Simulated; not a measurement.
Given this structure:

```xyz
8
Lattice="5.0732 0.0000 0.0000 0.0000 5.0732 0.0000 0.0000 0.0000 5.2033" Properties=species:S:1:pos:R:3 pbc="T T T"
S     2.5366    0.0000    0.0000
S     0.0000    2.5366    0.0000
S     0.0000    0.0000    2.6016
Mg    0.0000    0.0000    0.0000
S     2.5366    2.5366    2.6016
Mg    2.5366    2.5366    0.0000
Mg    2.5366    0.0000    2.6016
Mg    0.0000    2.5366    2.6016
```

Question: Characterise the structure given above.

Answer: It has the composition MgS. Strictly the space group is I4/mmm (No. 139, within 0.01 Å). It is a distorted form of a face-centred cubic structure, space group Fm-3m (No. 225) within 0.25 Å: rock salt (NaCl type). Content of the cell: 4 Mg, 4 S (Z = 4). Around each S lie six Mg in an octahedral arrangement at 2.54 to 2.60 Å. Each Mg atom is coordinated by six S in an octahedral arrangement at 2.54 to 2.60 Å. The bonds build a three-dimensional framework.

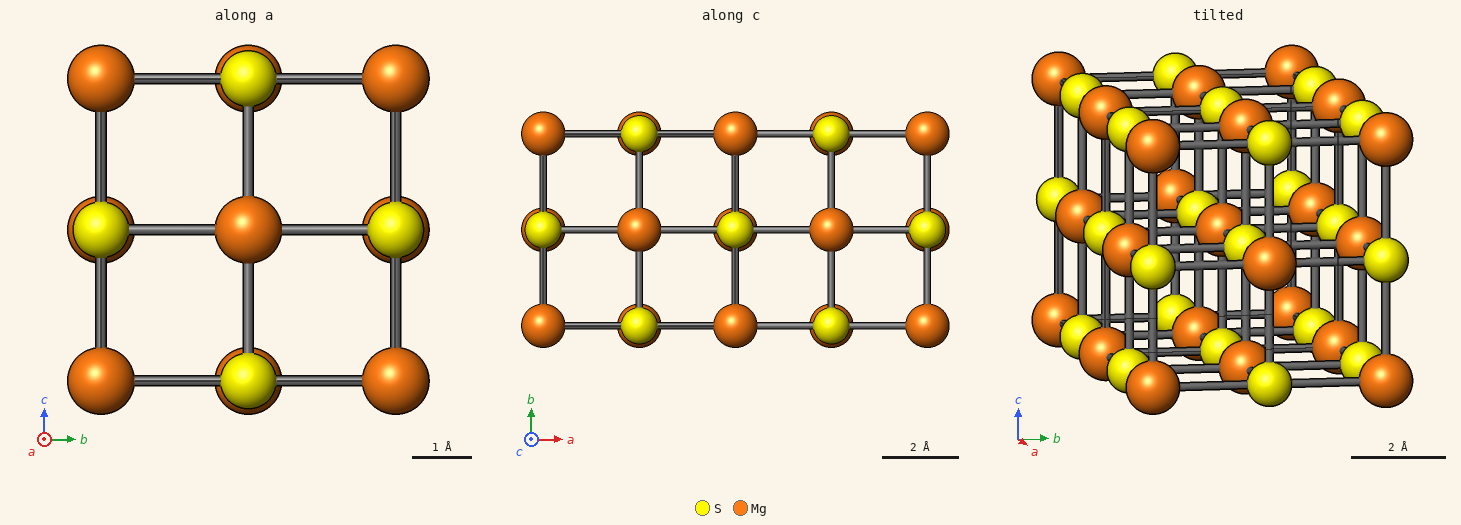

A ball-and-stick rendering, viewed along the a axis, along the c axis and slightly off an axis. One drawn cell (a repeat of the simulation cell) is drawn solid; the view covers 2×1×1 cells.

Origin of the cell: a structure as deposited in the Crystallography Open Database. The cell was then strained or its atoms displaced on purpose. A calculation with the program used it as input.

Run time: the PBEsol single point behind this (2 atoms in its input) took 1.9 s of wall time on one thread of Arm Neoverse V1, with a peak memory of 0.28 GiB. The command was `dft run input.yaml --threads 1 --pin off --max-ram 2560MiB --backend cpu --events-out ev --progress --plain --runs-dir out`. The host was shared, so the time is rough. The program was a development build.
